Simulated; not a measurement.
# A series of single points on MoSi2

System: MoSi2 (C2/m, 3 atoms in the cell).
Method: DFT PBE, scalar-relativistic, plane waves, PAW, PAW set soft_1, no spin polarisation.

The 6 runs differ only in the geometry, by a strain of the cell at fixed fractional positions. Against run 4, the strain is εxx = η and εyy = η. The structure derives from an entry of the Crystallography Open Database.

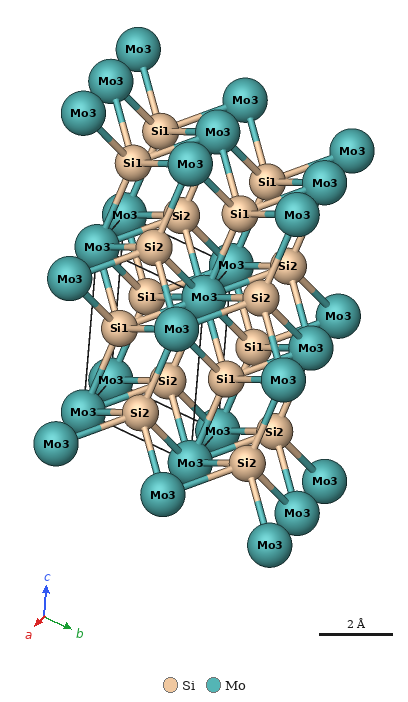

Figure 1. The structure of run 4 (ball-and-stick view of the reduced cell, repeated 2 × 2 × 2, seen slightly off an axis; atoms are numbered from 1 in the order of the input). An atom can appear more than once, as a periodic image.

### Input of run 4
```yaml
crystal:
  lattice:
    - [-1.6298787326, 1.6298787326, 3.9366136217]
    - [1.6298787326, -1.6298787326, 3.9366136217]
    - [1.6298787326, 1.6298787326, -3.9366136217]
  atoms:
    - { symbol: Si, position: [0.3350971189, 0.3227563204, -0.0123407985] }
    - { symbol: Si, position: [0.6649028811, 0.6772436796, 0.0123407985] }
    - { symbol: Mo, position: [0.0, 0.0, 0.0] }
basis:
  ecutwfc: 420
kpoints:
  mp_grid: { grid: [18, 18, 18] }
hamiltonian:
  xc: pbe
  pseudopotentials: { kind: paw, paw: { folder: soft_1 } }
scf:
  occupations: { method: gaussian, width: 0.15 }
output:
  forces: true
  stress: true
  eigenvalues: true
```

Command:
```bash
dft run input.yaml --threads 2 --pin off --max-ram 4096MiB --backend cpu --events-out ev --progress --plain --runs-dir out
```

Lattice vectors (Å) and fractional positions of run 4:
```
  -1.629879    1.629879    3.936614
   1.629879   -1.629879    3.936614
   1.629879    1.629879   -3.936614
Si  0.335097  0.322756 -0.012341
Si  0.664903  0.677244  0.012341
Mo  0.000000  0.000000  0.000000
```

Run 3 differs from it as follows:
```diff
-    - [-1.6298787326, 1.6298787326, 3.9366136217]
-    - [1.6298787326, -1.6298787326, 3.9366136217]
-    - [1.6298787326, 1.6298787326, -3.9366136217]
+    - [-1.5870930084, 1.5870930084, 3.9366136217]
+    - [1.5870930084, -1.5870930084, 3.9366136217]
+    - [1.5870930084, 1.5870930084, -3.9366136217]
```

### Results, with one run withheld

```tsv
run	strain parameter η (%)	free energy per atom, from the lowest run given (meV)	pressure (GPa)
1	−5.2600	71.14	19.91
2	−3.9475	27.04	12.46
3	−2.6251	?	?
4	0.0000	0.00	−4.73
5	1.3224	20.59	−9.02
6	2.6350	53.14	−12.68
```

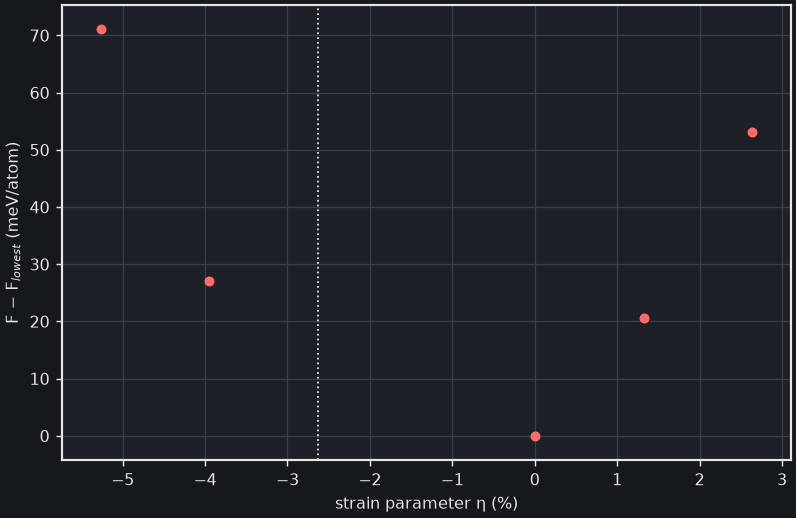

Figure 2. Free energy per atom of the runs given; the dotted line marks run 3.

Fit the runs given and predict run 3.

A cubic polynomial in the coordinate, fitted to the 5 runs given, misses them by at most 0.05 meV per atom. With x = η + 1.0500, it reads F = −6.7095 + 1.9377 x + 4.334 x² − 0.12308 x³ (meV per atom). At run 3 it gives 1.47 meV per atom, and the run itself gives 1.54. The fit has its minimum at η = −1.2715 %.

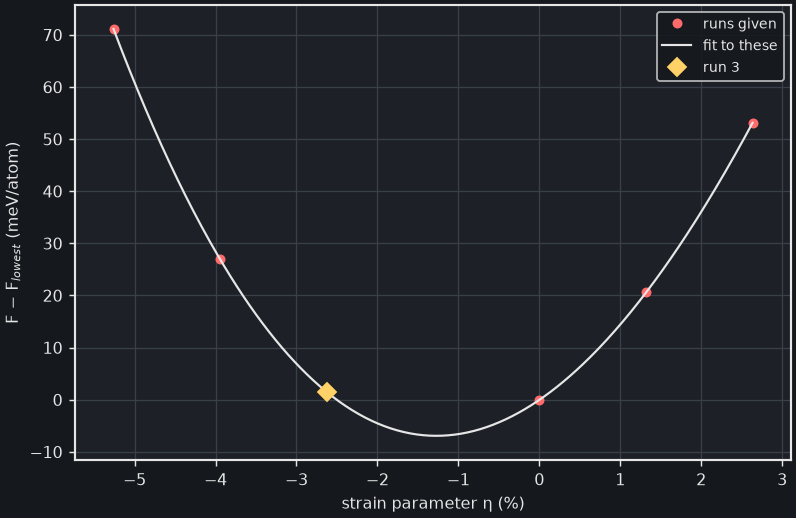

Figure 3. The fit and the withheld run.

### Output, shortened to warnings, some set-up lines, iterations and results (run 3)
```
Basis set: ecut = 420 eV, 769 PW (Γ), FFT grids on a1+a3, a2+a3, a3, exchange–correlation on 48×48×64 points (8 copies of the dense FFT grid, shifted against one another)
Symmetry: 4 space group operations
k-points: 1550 of 5832
Initial density: superposition of atomic densities (chi_scale 0.1, normalization cell, long waves kept (reshape's long-wave potential 0.00 eV rms))
[...]
SCF iter   1: F=—  HF=-6230.312258 eV  |F-HF|=—  |Δ(HF+E_count)|=         —  Δρ=9.25e-2  dr2=5.13e0  ethr=3.10e-3  ⟨swp⟩=5.4  Hψ=135600  notcnv=0
SCF iter   2: F=—  HF=-6229.174036 eV  |F-HF|=—  |Δ(HF+E_count)|=    1.14e0  Δρ=3.11e-2  dr2=2.82e-1  ethr=3.10e-3  ⟨swp⟩=2.3  Hψ=58023  notcnv=0  defer=6
SCF iter   3: F=—  HF=-6229.131636 eV  |F-HF|=—  |Δ(HF+E_count)|=   4.24e-2  Δρ=1.50e-2  dr2=6.54e-2  ethr=1.28e-3  ⟨swp⟩=2.3  Hψ=34402  notcnv=0  defer=6
SCF iter   4: F=—  HF=-6229.120964 eV  |F-HF|=—  |Δ(HF+E_count)|=   1.07e-2  Δρ=2.56e-3  dr2=2.76e-3  ethr=2.97e-4  ⟨swp⟩=2.7  Hψ=35550  notcnv=0  defer=6
SCF iter   5: F=—  HF=-6229.120270 eV  |F-HF|=—  |Δ(HF+E_count)|=   6.94e-4  Δρ=3.30e-4  dr2=7.72e-5  ethr=1.25e-5  ⟨swp⟩=2.8  Hψ=38311  notcnv=0  defer=6
SCF iter   6: F=—  HF=-6229.120257 eV  |F-HF|=—  |Δ(HF+E_count)|=   1.25e-5  Δρ=3.38e-5  dr2=5.84e-7  ethr=3.51e-7  ⟨swp⟩=2.2  Hψ=29789  notcnv=0  defer=6
SCF iter   7: F=-6229.120257 eV  HF=-6229.120257 eV  |F-HF|=5.34e-9  |Δ(HF+E_count)|=   8.15e-8  Δρ=5.64e-6  dr2=1.30e-8  ethr=4.55e-10  ⟨swp⟩=6.0  Hψ=112421  notcnv=0
SCF 1 converged in 7 iterations: F = -6229.120257 eV  dr2 = 1.30e-8
SCF converged after 7 iterations
Free energy (F): -6229.120257 eV
Harris-Foulkes:  -6229.120257 eV  (|F-HF|=5.34e-9)
Internal energy: -6229.117491 eV  (E = F + TS)
E sigma→0 (E₀):  -6229.118874 eV
Entropy (-TS):   -0.002766 eV (-0.922 meV/atom)
Fermi energy:    16.257172 eV
--- Per-component energies (eV) ---
  E_band       = -41.564360
  E_kinetic    = 513.568894
  E_local      = -1122.513538  (includes V_loc(G=0)·N_el)
  E_nonlocal   = 192.712557
  E_hartree    = 429.799741
  E_xc         = -293.871801
  E_vxc        = -321.717956  (∫ρ·V_xc dr)
  E_paw        = -4235.203459  (= ΣΔE_a)
  E_vpaw       = -163.211183  (= ΣTr[D̂ρ^β])
  E_aug_tail   = 0.000124  (compensation charges beyond the density's cutoff)
  E_ewald      = -1713.610009
  E_smearing   = -0.002766  (= −TS)
  E_closure    = -0.000000  (closes the sum)
  Σ components = -6229.120257   (vs F -6229.120257, Δ=0.00e0)
--- Forces (eV/Å), atoms counted from 1 ---
  atom   1  Si     0.46442597     0.00000000    -0.03979305
  atom   2  Si    -0.46442597     0.00000000     0.03979305
  atom   3  Mo     0.00000000     0.00000000     0.00000000
  max |Σ_I F_I| component: 0.00e0 eV/Å
--- Stress (GPa, compression-positive) ---
        7.299853       0.000000      -0.610460
        0.000000       7.540432       0.000000
       -0.610460       0.000000       2.833591
  P = ⅓ Tr σ = 5.8913 GPa (58.913 kbar)
```

Timing: 6 timed runs behind this (PBE single point; inputs of 3 atoms) took 18 to 24 s of wall time each (median 21 s), on 2 threads of Arm Neoverse V2. The hosts were shared, and the program was a development build.
